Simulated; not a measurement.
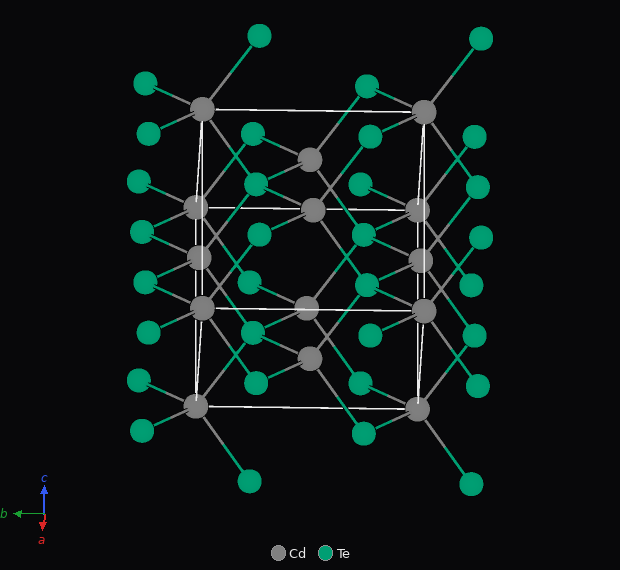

The compound is CdTe (space group F-43m, No. 216), taken as the geometry relaxed with DFT PBEsol, scalar-relativistic, plane waves, PAW.

Bonds are taken as Cd–Te below 3.2 Å. Simplification: prune 0- and 1-connected atoms, fold 2-connected ones into links.

Question: What kind of net remains, and which atoms are its nodes?

Answer: A uninodal 4-connected, three-periodic net: Cd and Te are 4-connected nodes.

Question: Does the net have a name?

Answer: It is the dia net, known from diamond, zinc blende and cristobalite.

Question: Is the net interpenetrated?

Answer: It is a single net, without interpenetration.

Question: Give the point symbol of each node (shortest cycle at each angle).

Answer: Cd and Te: 6⁶.

Question: How many nodes does the smallest cycle have?

Answer: Six.

Cost: a run of the PBEsol cell relaxation behind this (2 atoms in its input) took 10 s (wall time) on 2 threads of Arm Neoverse V2, with a peak memory of 0.38 GiB. The host was shared, so the time is rough. The program was a development build.
